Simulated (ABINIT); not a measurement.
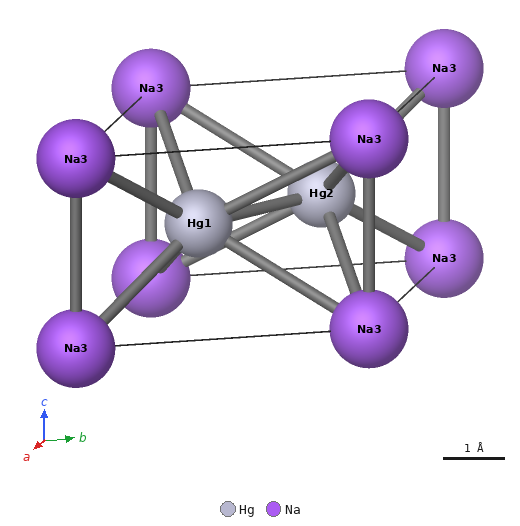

*The structure (ball-and-stick view of the cell of the calculation, seen slightly off an axis; atoms are numbered from 1 in the order of the input). An atom can appear more than once, as a periodic image.*

NaHg₂: optical-spectrum calculation (part 1 of 2)

NaHg₂ (P6/mmm, 3 atoms in the cell), computed with Kohn-Sham DFT of a periodic cell, LDA, HGH LDA, no spin polarisation (ABINIT 10.8.3).

The structure derives from an entry of the Crystallography Open Database.

**The input**
```
ndtset 3

pp_dirpath "./"
pseudos "Hg.hgh, Na.hgh"

acell 3*1.0 Angstrom
rprim
     5.0290000000     0.0000000000     0.0000000000
    -2.5145000000     4.3552417556     0.0000000000
     0.0000000000     0.0000000000     3.2304000000
ntypat 2
znucl 80 11
natom 3
typat 1 1 2
xred
            2/3            1/3            1/2
            1/3            2/3            1/2
            0.0            0.0            0.0

ecut 408.170794 eV

ngkpt 10 10 12
nshiftk 1
shiftk 0.0 0.0 0.5
istwfk *1

ixc 7

occopt 3
tsmear 0.00499791

nstep 80

iomode 3
prteig 0
prtebands 0

nband1 7
tolvrs1 1.0e-12
prtden1 1
prtwf1 0
kptopt1 1

iscf2 -3
getden2 1
nband2 12
nbdbuf2 4
tolwfr2 1.0e-12
nstep2 120
prtden2 0
kptopt2 1

optdriver3 8
wfk_task3 "wfk_optics_fullbz"
getwfk3 2
nband3 8
kptopt3 1
prtevk3 1
inclvkb3 2
```

**File optic.abi**
```
&FILES
 ddkfile_1 = 'runo_DS3_1_EVK.nc',
 ddkfile_2 = 'runo_DS3_2_EVK.nc',
 ddkfile_3 = 'runo_DS3_3_EVK.nc',
 wfkfile = 'runo_DS3_WFK.nc'
/
&PARAMETERS
 broadening = 0.007350,
 domega = 0.002,
 maxomega = 0.8,
 scissor = 0.000000,
 tolerance = 0.002
/
&COMPUTATIONS
 num_lin_comp = 2,
 lin_comp = 11,33,
 num_nonlin_comp = 0
/
```

Launched with:
```bash
abinit run.abi > log 2>&1
optic optic.abi > optic.log 2>&1
```

**Log**
```
.Version 10.8.3 of ABINIT
 DATASET    1 : space group P6/m m m (#191); Bravais hP (primitive hexag.)
================================================================================
 Values of the parameters that define the memory need for DATASET  1.
     intxc =       0    ionmov =       0      iscf =       7    lmnmax =       6
     lnmax =       6     mgfft =      36  mpssoang =       3    mqgrid =    3001
     natom =       3  nloc_mem =       1    nspden =       1   nspinor =       1
    nsppol =       1      nsym =      24    n1xccc =       0    ntypat =       2
    occopt =       3   xclevel =       1
       mpw =        1337          nfft =       31104          nkpt =          84
================================================================================
================================================================================

 DATASET    2 : space group P6/m m m (#191); Bravais hP (primitive hexag.)
================================================================================
 Values of the parameters that define the memory need for DATASET  2.
     intxc =       0    ionmov =       0      iscf =      -3    lmnmax =       6
     lnmax =       6     mgfft =      36  mpssoang =       3    mqgrid =    3001
     natom =       3  nloc_mem =       1    nspden =       1   nspinor =       1
    nsppol =       1      nsym =      24    n1xccc =       0    ntypat =       2
    occopt =       3   xclevel =       1
       mpw =        1337          nfft =       31104          nkpt =          84
================================================================================
================================================================================

 DATASET    3 : space group P6/m m m (#191); Bravais hP (primitive hexag.)
================================================================================
 Values of the parameters that define the memory need for DATASET  3.
     intxc =       0    ionmov =       0      iscf =       7    lmnmax =       6
     lnmax =       6     mgfft =      36  mpssoang =       3    mqgrid =    3001
     natom =       3  nloc_mem =       1    nspden =       1   nspinor =       1
    nsppol =       1      nsym =      24    n1xccc =       0    ntypat =       2
    occopt =       3   xclevel =       1
       mpw =        1337          nfft =       31104          nkpt =          84
================================================================================
================================================================================

--------------------------------------------------------------------------------
------------- Echo of variables that govern the present computation ------------
--------------------------------------------------------------------------------
 -outvars: echo values of preprocessed input variables --------
            acell      1.8897261259E+00  1.8897261259E+00  1.8897261259E+00 Bohr
              amu      2.00590000E+02  2.29897680E+01
             ecut      1.50000000E+01 Hartree
           getden1          0
           getden2          1
           getden3          0
           getwfk1          0
           getwfk2          0
           getwfk3          2
             iscf1          7
             iscf2         -3
             iscf3          7
              ixc           7
           jdtset        1    2    3
                       outvar_i_n : Printing only first  50 k-points.
         kptrlatt       10    0    0      0   10    0      0    0   12
          kptrlen      7.32548553E+01
            natom           3
            nband1          7
            nband2         12
            nband3          8
           nbdbuf1          0
           nbdbuf2          4
           nbdbuf3          0
           ndtset           3
            ngfft          36      36      24
             nkpt          84
            nstep1         80
            nstep2        120
            nstep3         80
             nsym          24
           ntypat           2
                       prtocc : prtvol=0, do not print more k-points.
                       prtocc : prtvol=0, do not print more k-points.
                       prtocc : prtvol=0, do not print more k-points.
           occopt           3
        optdriver1          0
        optdriver2          0
        optdriver3          8
           prtden1          1
           prtden2          0
           prtden3          1
        prtebands           0
           prteig           0
           prtevk1          0
           prtevk2          0
           prtevk3          1
            prtwf1          0
            prtwf2          1
            prtwf3          1
            rprim      5.0290000000E+00  0.0000000000E+00  0.0000000000E+00
                      -2.5145000000E+00  4.3552417556E+00  0.0000000000E+00
                       0.0000000000E+00  0.0000000000E+00  3.2304000000E+00
           shiftk      0.00000000E+00  0.00000000E+00  5.00000000E-01
          spgroup         191
           tolvrs1     1.00000000E-12
           tolvrs2     0.00000000E+00
           tolvrs3     0.00000000E+00
           tolwfr1     0.00000000E+00
           tolwfr2     1.00000000E-12
           tolwfr3     0.00000000E+00
           tsmear      4.99791000E-03 Hartree
            typat      1  1  2
         wfk_task1          0
         wfk_task2          0
         wfk_task3          7
                       outvars : Printing only first  50 k-points.
           xangst      2.5145000000E+00  1.4517472519E+00  1.6152000000E+00
                       1.9449042779E-17  2.9034945037E+00  1.6152000000E+00
                       0.0000000000E+00  0.0000000000E+00  0.0000000000E+00
            xcart      4.7517163436E+00  2.7434047101E+00  3.0522856386E+00
                       3.6753364264E-17  5.4868094201E+00  3.0522856386E+00
                       0.0000000000E+00  0.0000000000E+00  0.0000000000E+00
             xred      6.6666666667E-01  3.3333333333E-01  5.0000000000E-01
                       3.3333333333E-01  6.6666666667E-01  5.0000000000E-01
                       0.0000000000E+00  0.0000000000E+00  0.0000000000E+00
            znucl       80.00000   11.00000

================================================================================

 chkinp: Checking input parameters for consistency, jdtset=   1.

 chkinp: Checking input parameters for consistency, jdtset=   2.

 chkinp: Checking input parameters for consistency, jdtset=   3.

================================================================================
== DATASET  1 ==================================================================

--- !DatasetInfo
iteration_state: {dtset: 1, }
dimensions: {natom: 3, nkpt: 84, mband: 7, nsppol: 1, nspinor: 1, nspden: 1, mpw: 1337, }
cutoff_energies: {ecut:  15.0, pawecutdg:  -1.0, }
electrons: {nelect:   5.00000000E+00, charge:   0.00000000E+00, occopt:   3.00000000E+00, tsmear:   4.99791000E-03, }
meta: {optdriver: 0, ionmov: 0, optcell: 0, iscf: 7, paral_kgb: 0, }
...

 Exchange-correlation functional for the present dataset will be:
  LDA: Perdew-Wang 92 LSD fit to Ceperley-Alder data - ixc=7
  J.P.Perdew and Y.Wang, PRB 45, 13244 (1992)

 Real(R)+Recip(G) space primitive vectors, cartesian coordinates (Bohr,Bohr^-1):
 R(1)=  9.5034327  0.0000000  0.0000000  G(1)=  0.1052251  0.0607518  0.0000000
 R(2)= -4.7517163  8.2302141  0.0000000  G(2)=  0.0000000  0.1215035  0.0000000
 R(3)=  0.0000000  0.0000000  6.1045713  G(3)=  0.0000000  0.0000000  0.1638117
 Unit cell volume ucvol=  4.7747079E+02 bohr^3
 Angles (23,13,12)=  9.00000000E+01  9.00000000E+01  1.20000000E+02 degrees

 getcut: wavevector=  0.0000  0.0000  0.0000  ngfft=  36  36  24
         ecut(hartree)=     15.000   => boxcut(ratio)=   2.17276

--- Pseudopotential description ------------------------------------------------
- pspini: atom type   1  psp file is ./Hg.hgh
  80.00000   2.00000     10605                znucl, zion, pspdat
    3    1    2    0      2001   0.00000      pspcod,pspxc,lmax,lloc,mmax,r2well

 pspatm : COMMENT -
  the projectors are not normalized,
  so that the KB energies are not consistent with
  definition in PRB44, 8503 (1991).
  However, this does not influence the results obtained hereafter.

- pspini: atom type   2  psp file is ./Na.hgh
  11.00000   1.00000     10605                znucl, zion, pspdat
    3    1    1    0      2001   0.00000      pspcod,pspxc,lmax,lloc,mmax,r2well

 pspatm : COMMENT -
  the projectors are not normalized,
  so that the KB energies are not consistent with
  definition in PRB44, 8503 (1991).
  However, this does not influence the results obtained hereafter.

  -1.27728227E+02                                ecore*ucvol(ha*bohr**3)
--------------------------------------------------------------------------------

================================================================================

--- !BeginCycle
iteration_state: {dtset: 1, }
solver: {iscf: 7, nstep: 80, nline: 4, wfoptalg: 0, }
tolerances: {tolvrs: 1.00E-12, }
...

     iter   Etot(hartree)      deltaE(h)  residm     vres2
 ETOT  1  -2.5522776284602    -2.552E+00 1.615E-02 8.184E+01
 ETOT  2  -2.5664738184492    -1.420E-02 1.193E-03 1.970E+01
 ETOT  3  -2.5694734145017    -3.000E-03 1.144E-03 2.079E-01
 ETOT  4  -2.5694805280475    -7.114E-06 1.123E-03 4.923E-02
 ETOT  5  -2.5694857488319    -5.221E-06 2.138E-04 3.175E-04
 ETOT  6  -2.5694857841199    -3.529E-08 2.234E-04 6.451E-06
 ETOT  7  -2.5694857848319    -7.121E-10 1.430E-04 2.555E-07
 ETOT  8  -2.5694857848566    -2.471E-11 8.444E-05 3.646E-09
 ETOT  9  -2.5694857848573    -6.102E-13 3.810E-05 5.308E-11
 ETOT 10  -2.5694857848573    -2.576E-14 1.764E-05 1.874E-12
 ETOT 11  -2.5694857848573     2.620E-14 7.510E-06 2.989E-14

 At SCF step   11       vres2   =  2.99E-14 < tolvrs=  1.00E-12 =>converged.

 Cartesian components of stress tensor (hartree/bohr^3)
  sigma(1 1)=  4.69413459E-04  sigma(3 2)=  0.00000000E+00
  sigma(2 2)=  4.69413459E-04  sigma(3 1)=  0.00000000E+00
  sigma(3 3)=  3.37593477E-04  sigma(2 1)=  0.00000000E+00
```

Run time: the ABINIT run behind this (3 atoms in its input) took 48 s (wall time) on one thread of Arm Neoverse V2. The host was shared, so the time is rough.
